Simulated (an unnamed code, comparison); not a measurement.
System: AlN (wurtzite), space group P6_3mc (No. 186).

Structure:
```yaml
crystal:
  lattice:
    - [3.11300, 0.00000, 0.00000]
    - [-1.55650, 2.69594, 0.00000]
    - [0.00000, 0.00000, 4.98100]
  atoms:
    - { symbol: Al, position: [0.33333, 0.66667, 0.00000] }
    - { symbol: Al, position: [0.66667, 0.33333, 0.50000] }
    - { symbol: N, position: [0.33333, 0.66667, 0.38000] }
    - { symbol: N, position: [0.66667, 0.33333, 0.88000] }
```

Calculation (unnamed code): density functional and related methods for the ideal system with static nuclei, beside a published experiment.

The measurement: Raman spectroscopy, 488 nm laser; thick MOCVD single-crystal film on sapphire with air-pocketed AlN layer.

Settings: LDA: 420 eV, k mesh 9×9×6, own relaxed cell; PBE: 420 eV, k mesh 9×9×6, own relaxed cell; PBEsol: 420 eV, k mesh 9×9×6, own relaxed cell; r2SCAN: 500 eV, k mesh 9×9×6, own relaxed cell.

Where a cell is printed it is the start; the values come from the cell relaxed at the level named.

Describe the result: the phonon frequency (E1 no.1) by several levels of theory beside the measured value. The cases: LDA; PBE; PBEsol; r2SCAN.

The measured value is 670 cm⁻¹. About equally near: r2SCAN; LDA; PBEsol. From nearest to farthest: r2SCAN 677.0 (+1.0 %); LDA 678.0 (+1.2 %); PBEsol 662.3 (−1.2 %); PBE 647.9 (−3.3 %) (values in cm⁻¹). The measurement lies within the span of the levels: LDA, with its smaller cell, is too stiff and PBE too soft.

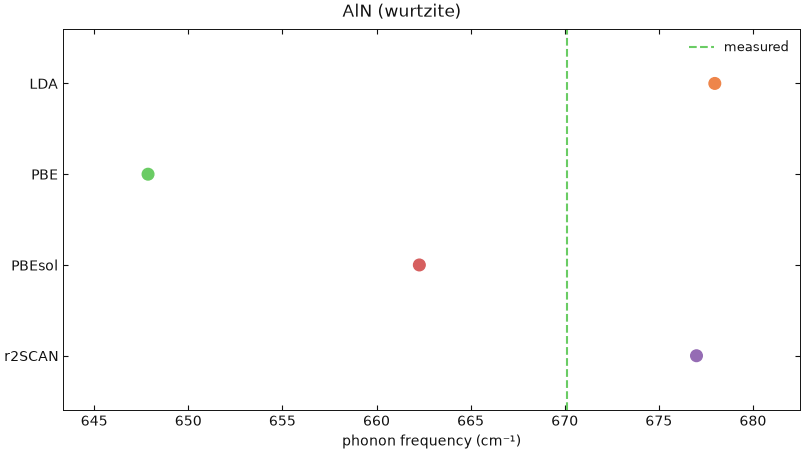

Note: about the measurement: 22.5 µm film on sapphire, possible residual strain; E1(TO) is forbidden in c-plane backscattering, so may be weak or quasi-mode; about the measurement and the calculation: same zone-centre transverse mode, the only optical E1; 20.09 THz is 670 cm⁻¹, film may hold slight strain; runs made as convergence tests (coarser mesh, lower cutoff, thinner slab) are left out here.

Notes kept with the whole set of runs made for this paper; some concern runs or levels that aren't shown here:
- Warning in the output of PBE, cutoff lowered to 240 eV gamma on 9×9×6: Warning: basis.ecutwfc = 240 eV is below the records' recommended 420 eV, and the density's cutoff is lower with it unless basis.ecutrho_ratio is high enough to keep the records' density cutoff: compare with a run at a higher cutoff
- Warning in the output of PBE, coarse k mesh gamma on 3×3×2: WARN: field response: ε∞ stands inside a basis, on 6×6×4 points; the force constants stand on the 3×3×2 k-mesh, whose period is 8.65 times the interband length at k = (0.0000, 0.0000, 0.0000), direct gap 3.955 eV, under 14: take them and everything formed from them as unconverged, and compare with a denser kpoints.mp_grid
- The levels marked 'coarse k mesh' or 'cutoff lowered' are unconverged on purpose, to show what the saving costs.
- The runs used are flagged as follows: the cutoff lies below the one recommended for the datasets (PBE, cutoff lowered to 240 eV gamma on 9×9×6); the k mesh is coarse for the response to a field (PBE, coarse k mesh gamma on 3×3×2).
- A check of the database entry that serves as start cell says: inner coordinate u about 0.002 short. It is no reference to that extent; relaxed levels don't depend on it.

Cost: 14 of the runs behind this (unnamed code) took 1.4 s to 3.6 min of wall time each (median 19 s), on 1 to 4 threads of various AMD EPYC, Arm Neoverse and Intel Xeon processors (where recorded). Among them: PBEsol cell relaxation (4 atoms), 5 s on one thread; PBE cell relaxation (3 runs, 4 atoms), 1.4 to 23 s each on one thread; PBE+D3(BJ) cell relaxation (4 atoms), 8.7 s on 2 threads; PBEsol phonon run, 55 s on 2 threads; LDA phonon run, 87 s on 2 threads; r2SCAN phonon run, 2.3 min on 2 threads. Launch command of the longest: `dft run input.yaml --threads 1 --pin off --max-ram 2560MiB --backend cpu --events-out ev --progress --plain --runs-dir out`. This isn't a like-for-like benchmark. Some hosts were shared with other jobs. The unnamed code was a development build.
